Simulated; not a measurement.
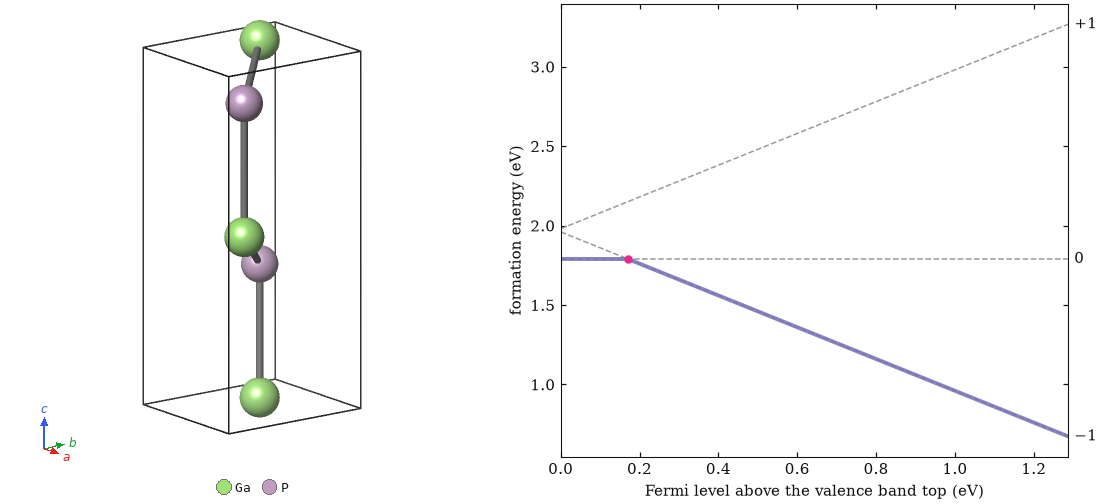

The figure shows the formation energy of each charge state against the Fermi level for substitution (removed P, added Si) in GaP. The thick line follows the lowest charge state; the axis spans the host's computed gap. The cell is drawn beside the plot.

Cell as given: a = 3.881 Å, b = 3.881 Å, c = 6.394 Å, α = 90.00°, β = 90.00°, γ = 120.00°; 4 atoms.

Computed with an electronic-structure code: charge states of a point defect in a periodic supercell, each relaxed, energies over the elements' standard states with the Fermi level at the host's valence band top, point-charge and potential alignment terms added, no band filling term, levels over that top; plane waves with PAW datasets; energies extrapolated to zero smearing. Level: PBE, allowed.

host atoms in supercell 36; wave cutoff 420 eV; k mesh 2×2×2; occupations Gaussian; smearing width 0.01 eV; k shift (0.5, 0.5, 0.5) (mesh steps); start displacement 0.05 Å; defect kind substitution; removed element P; added element Si; defect place (0.6667, 0.3333, 0.874) (fraction of the host cell vector); host gap 1.287 eV; static dielectric xx yy zz (12.17, 12.17, 12.96).

Q: Where do the charge transition levels lie?

A: The stable charge changes at 0.17 eV (0/−1) above the valence band top.

Q: Which charge is stable in p-type, intrinsic and n-type conditions?

A: Of the charges run, the lowest is 0 at the valence band top, −1 at mid-gap and −1 at the conduction band bottom, 1.29 eV higher.

Limits of the calculation: a crossing between the sampled k points may be missed; bands overlap; charged cell in a neutralising background; coarse k mesh; narrow smearing for a metal; random start near the defect, other minima possible; small supercell; starting moments lost.

Wall times with 36 atoms in the input: PBE single point, 12 s on 4 threads of Arm Neoverse V1; PBE relaxation (3 runs), 92 s to 4.7 min each on 4 threads of Intel Xeon Platinum 8259CL (Skylake/Cascade Lake). Launch command: `dft run input.yaml --threads 4 --pin off --max-ram 10240MiB --backend cpu --events-out ev --progress --plain --runs-dir out`. This isn't a like-for-like benchmark. The machines were shared, and the program was a development build.
